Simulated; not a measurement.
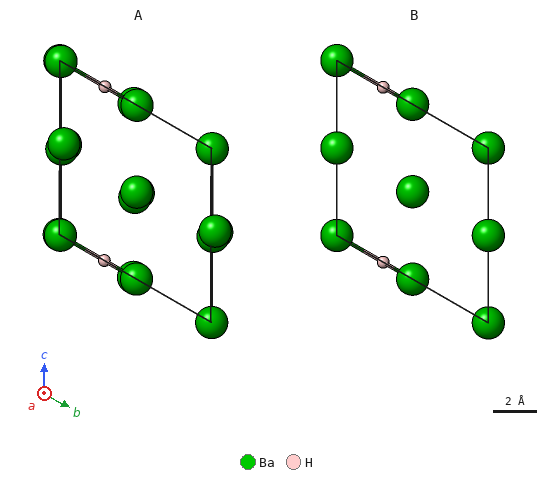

Two geometries of solid Ba₈H (set up in Fmm2), drawn at one scale. One is the start of a relaxation, the other its converged end. A ball-and-stick model of the cell of the calculation, seen along the a axis.

Method: DFT PBE, scalar-relativistic, plane waves, PAW. Settings: plane-wave cutoff 420 eV; k-point mesh 4 × 4 × 4; occupations gaussian; smearing width 0.1 eV; no spin polarisation; cell and atoms relaxed; force threshold 0.025 eV/Å; at most 70 steps.

> Which geometry has the lower energy?

Structure A is the relaxed one. Case: 1 H put on empty site 2 of 8 host cells, relaxed. After 5 accepted moves (6 points after the start) the energy has fallen by 0.127 eV per cell of the calculation. Largest force component: 0.32 eV/Å at the start, 0.0043 eV/Å at the end. The pressure goes from −0.06 to 0.00 GPa. The SCF was repeated once at an unchanged geometry on a basis and grid sized afresh for the cell, which shifted the energy by 0.1 meV per cell of the calculation at most. The largest moves relative to the cell, 0.29 Å, are those of Ba atoms. Largest moves by element: Ba 0.29 Å, H 0.23 Å. Cell: a = b 8.683 → 8.702 Å (+0.2 %), c 8.683 → 8.624 Å (−0.7 %), α 109.5° → 109.1°, β 109.5° → 109.1°, γ 109.5° → 110.6°. Volume −0.7 %. Among the contacts that change: Ba–H 2.757 → 2.732 Å. Bond angles that change, for instance: Ba–H–Ba 145.1° → 153.3°, Ba–H–Ba 107.4° → 103.3°. The space group stays Fmm2 (No. 42). Cost: 120 s on 2 threads of Arm Neoverse V2 (shared host), peak memory 0.9 GiB.
